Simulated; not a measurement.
Take the following structure.

```cif
data_structure
_symmetry_space_group_name_H-M 'P 1'
_symmetry_Int_Tables_number 1
_cell_length_a 3.1826
_cell_length_b 6.0842
_cell_length_c 26.0572
_cell_angle_alpha 90.000
_cell_angle_beta 90.000
_cell_angle_gamma 105.162
_cell_volume 486.99
loop_
_atom_site_label
_atom_site_type_symbol
_atom_site_fract_x
_atom_site_fract_y
_atom_site_fract_z
_atom_site_occupancy
Ga1 Ga 0.88717 0.77434 0.28410 1
Ga2 Ga 0.15214 0.30422 0.32371 1
N1 N 0.73635 0.47264 0.32800 1
N2 N 0.00029 0.00052 0.34524 1
Ga3 Ga 0.48697 0.97389 0.38858 1
Ga4 Ga 0.75900 0.51793 0.40622 1
N3 N 0.34210 0.68412 0.42307 1
N4 N 0.61044 0.22080 0.43818 1
Ga5 Ga 0.09861 0.19716 0.48273 1
Ga6 Ga 0.36711 0.73413 0.49909 1
N5 N 0.95179 0.90347 0.51579 1
N6 N 0.22038 0.44072 0.53193 1
Ga7 Ga 0.70786 0.41568 0.57659 1
Ga8 Ga 0.97681 0.95354 0.59196 1
N7 N 0.56047 0.12082 0.60777 1
N8 N 0.83067 0.66144 0.62487 1
Ga9 Ga 0.31772 0.63557 0.67037 1
Ga10 Ga 0.58450 0.16917 0.68689 1
N9 N 0.16731 0.33480 0.69221 1
N10 N 0.43965 0.87967 0.71590 1
```

> Work out the structure from the coordinates.

The solid is GaN. One cell contains 10 Ga, 10 N, 20 atoms in all. With all contacts inside bonding distance counted, the coordination numbers are Ga 2 to 4 (mean 3.7) and N 2 to 4 (mean 3.7). The contacts within bonding distance build GaN layers parallel to (001).

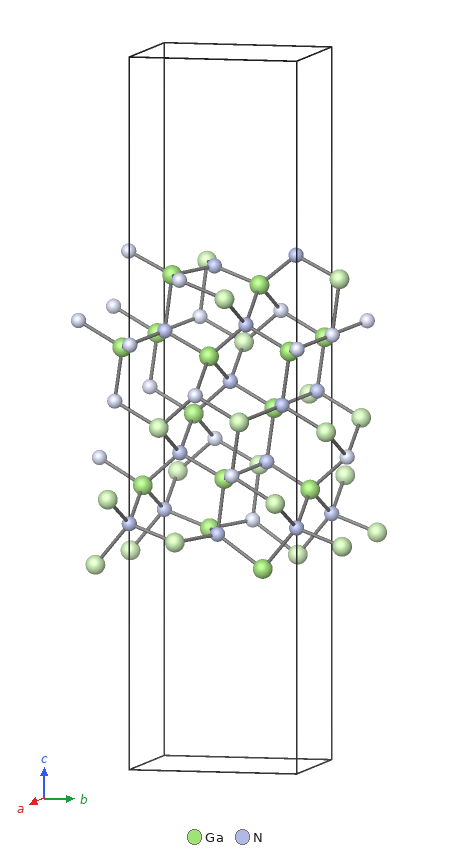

We look at a ball-and-stick model of the crystal slightly off an axis. Lines trace the edges of the simulation cell. Bonds that leave the box are completed with the atoms at their other ends, in fainter colours.

It goes back to a structure based on an entry of the Crystallography Open Database, from which, or from its relaxed cell, a slab was cut. The atoms were relaxed in a fixed cell with DFT PBEsol, scalar-relativistic, plane waves, PAW.

Timing: the PBEsol relaxation behind this (20 atoms in its input) took 13 min of wall time on 2 threads of AMD EPYC 7R43 (Zen 3), with a peak memory of 1.6 GiB. Launch command: `dft run input.yaml --threads 2 --pin off --max-ram 5120MiB --backend cpu --events-out ev --progress --plain --runs-dir out`. The host was shared, and the program was a development build.
